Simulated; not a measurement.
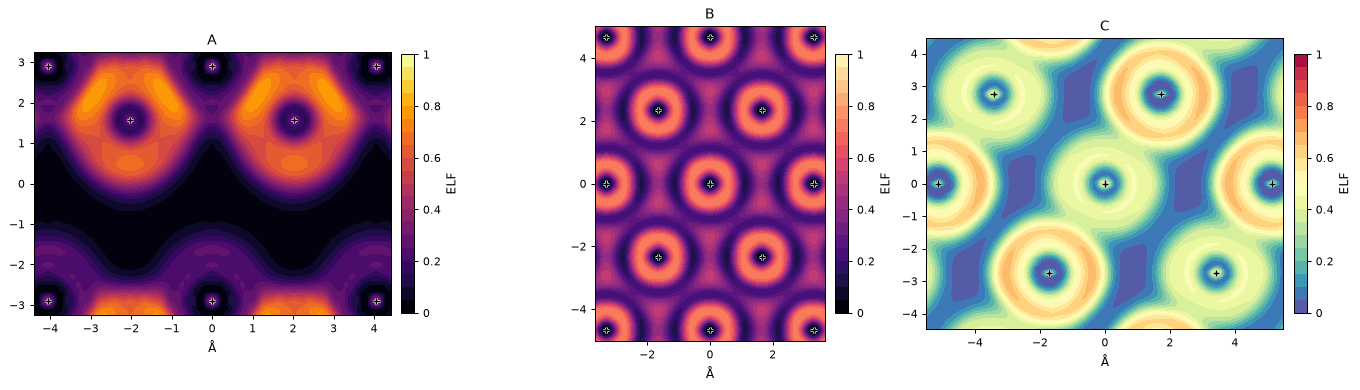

The ELF of 3 systems, each on a plane through atoms (crosses mark nuclei in the plane).

These are results of DFT r2SCAN, scalar-relativistic, plane waves, PAW, not measurements.

System 1: BiTe, the (110) plane of the conventional cell. Space group R-3m; a structure from a database of computed crystals, not necessarily the ambient phase; computed without spin polarisation.

```
Bi Te
1.0
     4.76725    0.00000    0.00000
    -2.38363    4.12856    0.00000
     0.00000    0.00000   10.28090
Bi Te
3 3
Direct
  0.33333 0.66667 0.16667
  0.00000 0.00000 0.50000
  0.66667 0.33333 0.83333
  0.00000 0.00000 0.00000
  0.66667 0.33333 0.33333
  0.33333 0.66667 0.66667
```

System 2: Ta, the (11̄0) plane of the conventional cell. Space group Im-3m; a structure from a database of computed crystals, not necessarily the ambient phase.

```xyz
2
Lattice="3.3047 0.0000 0.0000 0.0000 3.3047 0.0000 0.0000 0.0000 3.3047" Properties=species:S:1:pos:R:3 pbc="T T T"
Ta    0.0000    0.0000    0.0000
Ta    1.6523    1.6523    1.6523
```

System 3: InGaAs₂, the (100) plane of the conventional cell. Space group P-4m2; a structure from a database of computed crystals, not necessarily the ambient phase; computed pressure about 5 GPa in this cell.

```
In Ga As
1.0
     4.05827    0.00000    0.00000
     0.00000    4.05827    0.00000
     0.00000    0.00000    5.79818
In Ga As
1 1 2
Cartesian
  0.0000 0.0000 2.8991
  2.0291 2.0291 0.0000
  2.0291 0.0000 4.4694
  0.0000 2.0291 1.3288
```

Match each panel to its system.

Answer. Panel A is system 3, InGaAs₂: the plane holds Ga and As. Ga–As (2.43 Å): the ELF peaks at about 0.80 between the atoms (a shared electron pair). Panel B is system 2, Ta: the plane holds Ta. Ta–Ta (2.86 Å): the ELF is about 0.30 at the midpoint (no localised pair shows between them). Panel C is system 1, BiTe: the plane holds Bi and Te. Bi–Te (3.24 Å): the ELF peaks at about 0.65 in the valence shell of Te, 1.3 Å from its nucleus, and drops to about 0.40 between the two atoms.

Time and hardware: 3 timed runs behind this (inputs of 2 to 4 atoms) took 23 s to 5.6 min of wall time each, on one thread of various AMD EPYC and Intel Xeon processors. Launch command: `dft run input.yaml --threads 1 --pin off --max-ram 2560MiB --backend cpu --events-out ev --progress --plain --runs-dir out`. The hosts were shared, so the times are rough. The program was a development build.
